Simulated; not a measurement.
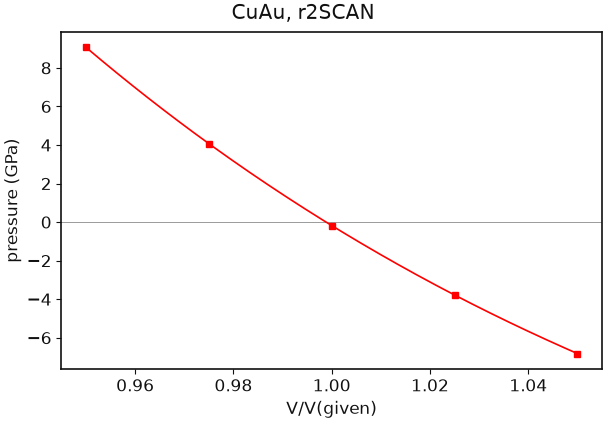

Plotted: pressure against V/V(given) for CuAu, space group P4/mmm (No. 123).

Structure:
```cif
data_structure
_symmetry_space_group_name_H-M 'P 1'
_symmetry_Int_Tables_number 1
_cell_length_a 2.8507
_cell_length_b 2.8507
_cell_length_c 3.5816
_cell_angle_alpha 90.000
_cell_angle_beta 90.000
_cell_angle_gamma 90.000
_cell_volume 29.11
loop_
_atom_site_label
_atom_site_type_symbol
_atom_site_fract_x
_atom_site_fract_y
_atom_site_fract_z
_atom_site_occupancy
Cu1 Cu 0.50000 0.50000 0.50000 1
Au1 Au 0.00000 0.00000 0.00000 1
```

Method: periodic Kohn-Sham DFT of a crystal at fixed atoms, scaled to the stated factor times the given cell; pressure positive in compression. Level: r2SCAN, no spin-orbit coupling.

```json
{"setting": "method", "value": "frozen-core PAW"}
{"setting": "relativity", "value": "scalar"}
{"setting": "k mesh", "value": "12×12×9"}
{"setting": "occupations", "value": "Fermi–Dirac"}
{"setting": "smearing width", "value": "0.05 eV"}
{"setting": "wave cutoff", "value": "500 eV"}
{"setting": "PAW set", "value": "soft_2"}
```

V(given) is 14.55 Å³/atom.

From this curve and the settings, what does the calculation give for the largest field gradient Vzz at the same points?

The largest field gradient Vzz falls from 6.841 1e21 V/m² at V/V(given) 0.950 to 6.052 1e21 V/m² at 1.050.

```
V/V(given)  largest field gradient Vzz (1e21 V/m²)
     0.950                                   6.841
     0.975                                   6.716
     1.000                                   6.540
     1.025                                   6.294
     1.050                                   6.052
```

Keep in mind: PAW files made with PBE; field gradient without spin-orbit coupling on heavy atoms; no gap: field gradients move with the k mesh; no spin-orbit coupling on heavy atoms; the atomic fractions, and in a volume scan the shape, are frozen while scaling, which makes layered, chain and framework solids too stiff.

Run times: 5 timed runs behind this (inputs of 2 atoms) took 17 to 35 s of wall time each (median 21 s), on one thread (processor not recorded). Launch command: `dft run input.yaml --threads 1 --pin off --max-ram 2048MiB --backend cpu --events-out ev --progress --plain --runs-dir out`. The program was a development build.
